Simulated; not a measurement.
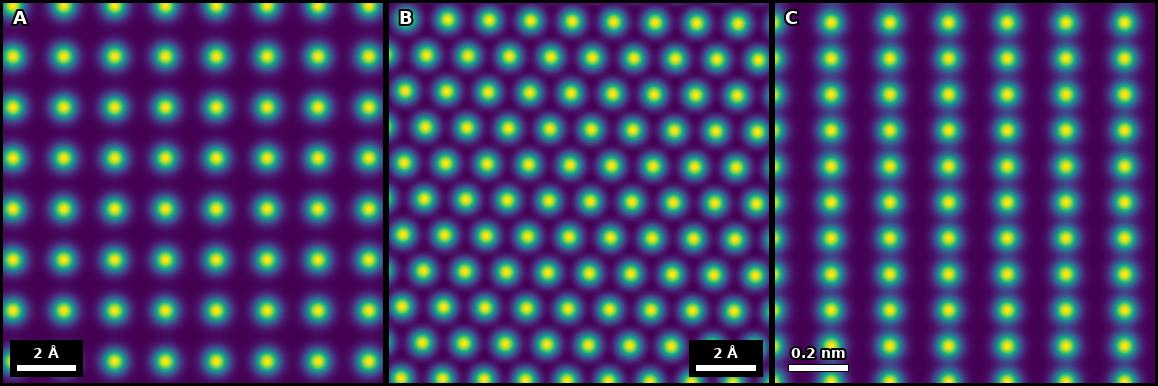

Three views of Ni (Fm-3m, No. 225) along different zone axes. The image is simulated as a sum over atoms of Z^1.6, blurred by a 0.67 Å probe (no channelling). The probe carries 15 % of its weight in a tail 2.5 times as wide. Atomic positions: the end point of a relaxation with the program, DFT r2SCAN, scalar-relativistic, plane waves, PAW.

```
CELL_PARAMETERS angstrom
3.47755 0.00000 0.00000
0.00000 3.47755 0.00000
0.00000 0.00000 3.47755
ATOMIC_POSITIONS crystal
Ni 0.00000 0.00000 0.00000
Ni 0.00000 0.50000 0.50000
Ni 0.50000 0.00000 0.50000
Ni 0.50000 0.50000 0.00000
```

> Match the panels to the zone axes [001], [111] and [211].

A is [001]: projected cell 1.74 × 1.74 Å, 90°, plane group p4mm. B is [111]: projected cell 1.42 × 1.42 Å, 120°, plane group p6mm. C is [211]: projected cell 1.23 × 2.01 Å, 90°, plane group p2mm.

The r2SCAN cell relaxation behind this took 77 s of wall time on one thread (processor not recorded). The program was a development build.
